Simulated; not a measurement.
Start from this file.

```
Ba H
1.0
     4.42285    0.00000    0.00000
    -2.21143    3.83030    0.00000
     0.00000    0.00000    5.90804
Ba H
2 4
Direct
  0.66667 0.33333 0.75000
  0.33333 0.66667 0.25000
  0.33333 0.66667 0.75000
  0.66667 0.33333 0.25000
  0.00000 0.00000 0.50000
  0.00000 0.00000 0.00000
```

### Say what kind of structure these coordinates give.

Formula: BaH2. The structure has P6_3/mmc (No. 194) symmetry and a primitive hexagonal lattice. Prototype: Ni₂In type. Counting shared atoms by their share gives 2 Ba, 4 H, or 6 atoms. The coordination shell of Ba holds eleven H at 2.55 to 2.95 Å. H takes two kinds of site: 2d with five Ba in a distorted trigonal bipyramidal arrangement at 2.55 to 2.95 Å; 2a with six Ba in a distorted octahedral arrangement at 2.95 Å. The bonds build a three-dimensional framework.

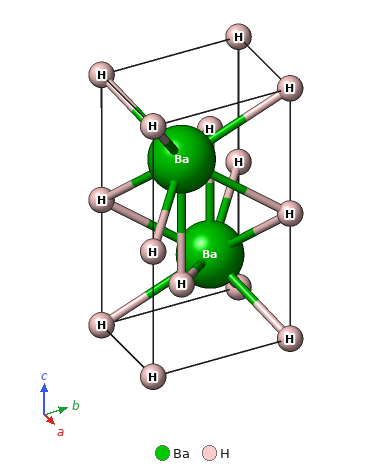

This ball-and-stick model is shown slightly off an axis. Atoms at the boundary of the conventional unit cell (the box) are drawn once for each face, edge or corner they touch. Colours: barium green, hydrogen pink.

The structure comes from a structure listed in the Materials Project. Earlier steps of the study may have refined or changed the cell and positions. It was the input of a calculation with the program.

Timing: the r2SCAN+rVV10 single point behind this (6 atoms in its input) took 11 s of wall time on 2 threads of Intel Xeon Platinum 8488C (Sapphire Rapids), with a peak memory of 0.87 GiB. Launch command: `dft run input.yaml --threads 2 --pin off --max-ram 2211MiB --backend cpu --events-out ev --progress --plain --runs-dir out`. The host was shared, so the time is rough. The program was a development build.
